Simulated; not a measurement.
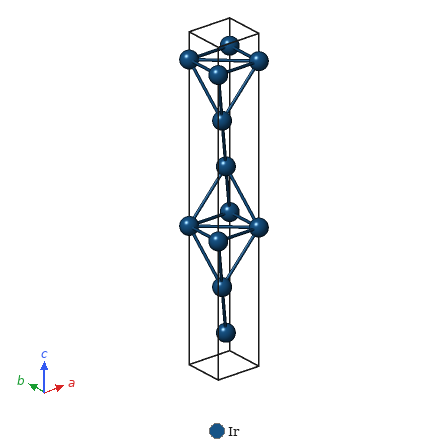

System: Ir, space group Fm-3m (No. 225). The picture shows the cell.

The given structure:
```
CELL_PARAMETERS angstrom
1.91970 -1.91970 0.00000
1.91970 0.00000 -1.91970
7.67880 7.67880 7.67880
ATOMIC_POSITIONS crystal
Ir 0.66667 0.66667 0.08332
Ir 0.00000 0.00000 0.91665
Ir 0.33333 0.33333 0.24998
Ir 0.66667 0.66667 0.58332
Ir 0.00000 0.00000 0.41665
Ir 0.33333 0.33333 0.74998
```

Computed with an electronic-structure code: rigid opening of a crystal across a plane by lengthening cell vector c along the normal, one cut a cell, unrelaxed, by plane-wave density functional theory with PAW datasets, free energies less that of the undisturbed cell; scalar-relativistic. Level: PBEsol, no spin polarisation.

wave cutoff 420 eV; k mesh 20×20×4; occupations Gaussian; smearing width 0.15 eV; k shift (0, 0, 0) (mesh steps); start as given; height of the cut 0 (fraction of cell vector c).

Predict the separation energy and traction against opening. The opening takes the values −0.30, −0.15, 0.00, 0.25, 0.50, 0.75, 1.00, 1.50, 2.00, 3.00, 4.50, 6.00 Å.

The energy levels off at about 5500 mJ/m², the work of separating the two rigid halves, or 2750 mJ/m² for each new face on average. The energy rises on both sides of the starting structure, which is therefore the lowest of these points. The separation energy is 1592.2 mJ/m² at opening −0.30 Å and 5502.1 mJ/m² at 6.00 Å; the lowest computed point is at opening 0.00 Å (0.0 mJ/m²), in a single well. The traction goes from −130 GPa at opening −0.30 Å to 0 GPa at 6.00 Å, not monotonically, with a high of 45 GPa at 0.50 Å.

```json
{"opening (Å)": "-0.30", "separation energy (mJ/m²)": "1592.2", "traction (GPa)": "-130"}
{"opening (Å)": "-0.15", "separation energy (mJ/m²)": "305.0", "traction (GPa)": "-48"}
{"opening (Å)": "0.00", "separation energy (mJ/m²)": "0.0", "traction (GPa)": "3"}
{"opening (Å)": "0.25", "separation energy (mJ/m²)": "629.8", "traction (GPa)": "40"}
{"opening (Å)": "0.50", "separation energy (mJ/m²)": "1739.1", "traction (GPa)": "45"}
{"opening (Å)": "0.75", "separation energy (mJ/m²)": "2801.6", "traction (GPa)": "39"}
{"opening (Å)": "1.00", "separation energy (mJ/m²)": "3649.7", "traction (GPa)": "29"}
{"opening (Å)": "1.50", "separation energy (mJ/m²)": "4702.6", "traction (GPa)": "14"}
{"opening (Å)": "2.00", "separation energy (mJ/m²)": "5185.1", "traction (GPa)": "6"}
{"opening (Å)": "3.00", "separation energy (mJ/m²)": "5462.1", "traction (GPa)": "1"}
{"opening (Å)": "4.50", "separation energy (mJ/m²)": "5500.1", "traction (GPa)": "0"}
{"opening (Å)": "6.00", "separation energy (mJ/m²)": "5502.1", "traction (GPa)": "0"}
```

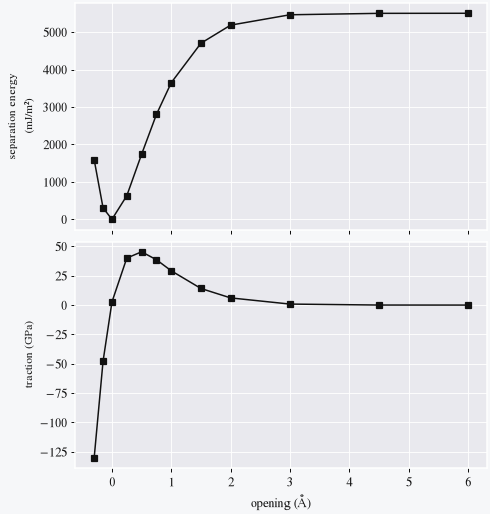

Keep in mind: reference crystal is not relaxed.

Run times: 12 of the runs behind this (PBEsol single point; inputs of 6 atoms) needed 11 to 29 s of wall time each (median 16 s), on 2 threads of AMD EPYC 7R43 (Zen 3). Launch command: `dft run input.yaml --threads 2 --pin off --max-ram 5120MiB --backend cpu --events-out ev --progress --plain --runs-dir out`. The hosts were shared with other jobs. The program was a development build.
